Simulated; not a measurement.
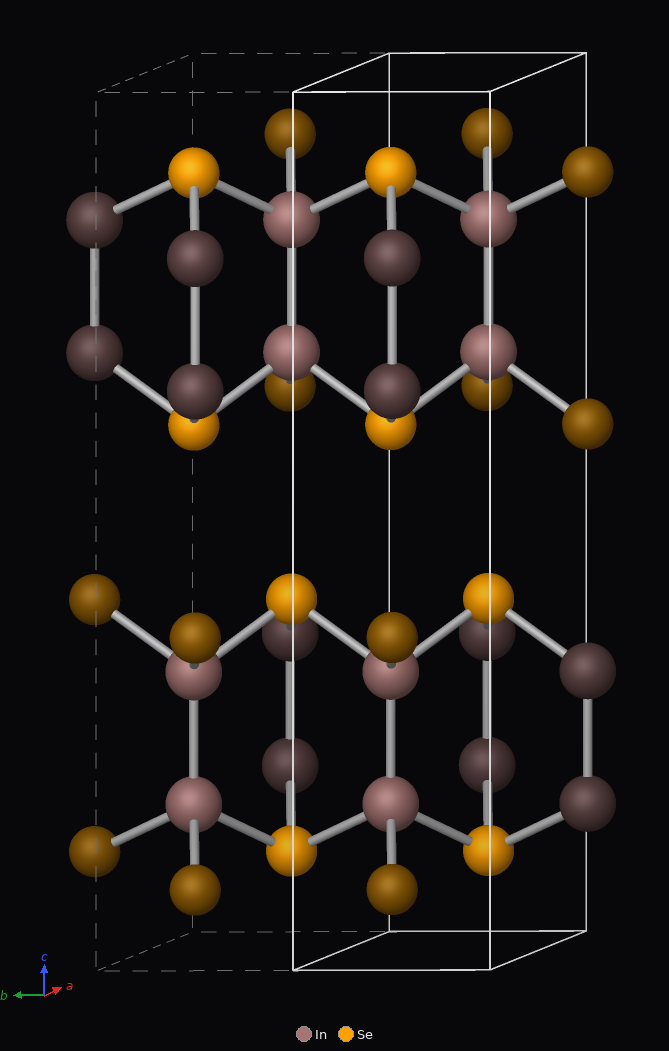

Ball-and-stick representation of a periodic structure, projected from a general direction. The conventional unit cell (solid box) is repeated to 1×2×1 cells. Bonded atoms from the next cells complete the picture, in fainter colours.

InSe, space group P6_3/mmc (No. 194), a = 4.09 Å, b = 4.09 Å, c = 18.71 Å, α = 90.00°, β = 90.00°, γ = 120.00°.

Electronic-structure method: DFT PBE, scalar-relativistic, plane waves, PAW. Parameters: plane waves to 420 eV, the zone sampled with 12×12×2 points, Gaussian smearing of 0.02 eV, no spin polarisation.

What is the band gap, if any?

A semiconductor at this level, with a gap of 0.80 eV, direct.

Under what pressure is the structure?

The computed pressure is 0.0 GPa, close to zero.

Provenance: a structure as deposited in the Crystallography Open Database. Earlier steps of the study, as a rule a relaxation of our own, may have changed the cell and positions, so they can lie some per cent off the listed ones. It was the input of a calculation with the program.

Run time: a run of the PBE single point behind this (8 atoms in its input) took 3.6 min of wall time on one thread of Intel Xeon Platinum 8375C (Ice Lake), with a peak memory of 1.6 GiB. The host was shared, so the time is rough. The program was a development build.
